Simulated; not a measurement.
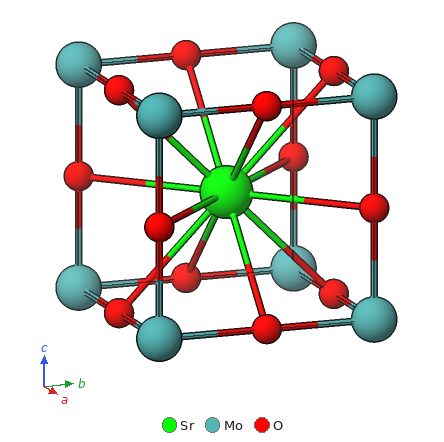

View slightly off an axis, drawn as a ball-and-stick model. Thin lines show the conventional unit cell, with boundary atoms drawn in all their periodic places. Cell: a = 4.00 Å, b = 4.00 Å, c = 4.00 Å, α = 90.00°, β = 90.00°, γ = 90.00°.

It goes back to a structure listed in the Materials Project. Earlier steps of the study may have refined or changed the cell and positions. A calculation with the program used it as input.

Q: Caption:

A: The solid is SrMoO3. It is primitive cubic, space group Pm-3m (No. 221). The arrangement is known as cubic perovskite. Atoms per cell: 5 (1 Sr, 1 Mo, 3 O). The coordination shell of Sr holds twelve O in a cuboctahedral arrangement at about 2.8 Å. The Mo atoms are each bonded to six O in an octahedral arrangement at about 2.0 Å. The coordination shell of O holds four Sr and two Mo in a distorted octahedral arrangement (about 2.8 Å to Sr, 2.0 Å to Mo). The bonds build a three-dimensional framework.

Computational set-up: DFT PBE, scalar-relativistic, plane waves, PAW, plane-wave cutoff 420 eV, k-points on a 10×10×10 grid, Gaussian smearing of 0.1 eV, no spin polarisation.

Q: What is the electronic character?

A: No gap: in this calculation bands cross the Fermi level.

Q: List the Bader charges.

A: Sr +1.60 e; Mo +2.14 e; O -1.25 e.

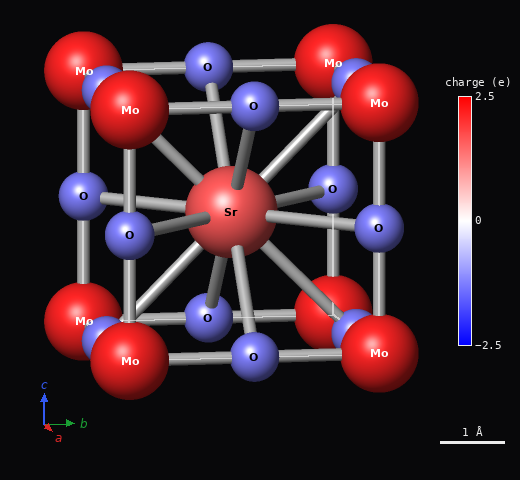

The atoms coloured by those charges. The run's cell of 5 atoms is drawn.

Q: Do the forces and the stress vanish for this geometry?

A: Yes. All forces vanish to within 0.01 eV/Å. The pressure is 0.0 GPa, close to zero.

Cost: a run of the PBE single point behind this (5 atoms in its input) took 48 s of wall time on one thread of Arm Neoverse V2. Command: `dft run input.yaml --threads 1 --pin off --max-ram 2560MiB --backend cpu --events-out ev --progress --plain --runs-dir out`. The host was shared, and the program was a development build.
